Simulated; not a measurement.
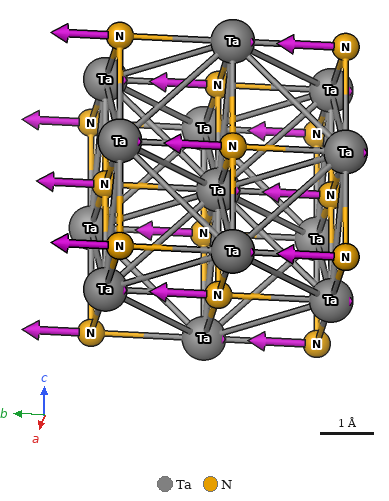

The lowest optical mode of solid TaN relaxed at 2 GPa, space group Fm-3m (No. 225), at the zone centre. The purple arrows are the displacements of the atoms (eigenvector over the root of the mass), of arbitrary overall length and sign. The picture is a ball-and-stick view of the conventional cell (4 times the calculation's cell), seen from a free direction. Lengths and directions refer to the drawn axes.

These are results of DFT PBEsol, scalar-relativistic, plane waves, PAW, not measurements.

The input:
```yaml
crystal:
  lattice:
    - [0.0, 2.1843808152, 2.1843808152]
    - [2.1843808152, 0.0, 2.1843808152]
    - [2.1843808152, 2.1843808152, 0.0]
  atoms:
    - { symbol: Ta, position: [0.5, 0.5, 0.5] }
    - { symbol: "N", position: [0.0, 0.0, 0.0] }
basis:
  ecutwfc: 420
kpoints:
  mp_grid: { grid: [16, 16, 16] }
hamiltonian:
  xc: pbesol
scf:
  occupations: { method: fermi_dirac, width: 0.15 }
output:
  eigenvalues: true
phonons:
  method: dfpt
  eigenvectors: true
```

Run as
```bash
dft run input.yaml --threads 1 --pin off --max-ram 3072MiB --backend cpu --events-out ev --progress --plain --runs-dir out
```

The frequencies depend somewhat on the k-mesh and the smearing.

Is this crystal at a minimum with respect to the drawn distortion?

Answer. Yes: this softest mode has a real frequency, and so have all others here. That speaks for this wave vector alone: the rest of the zone isn't judged here. This is the T₁u mode (triply degenerate; one member of the set is drawn) at 51.7 meV, the only optical level, infrared-active by symmetry. The N sublattice moves against the Ta sublattice, along b; it stretches short N–Ta bonds (2.18 Å); the kinetic energy is shared as N 93 %, Ta 7 %. In this calculation the crystal has no gap, so free carriers would screen its infrared response.

The PBEsol phonon run behind this took 25 s (wall time) on one thread of Intel Xeon Platinum 8488C (Sapphire Rapids), with a peak memory of 0.63 GiB. The host was shared with other jobs. The program was a development build.
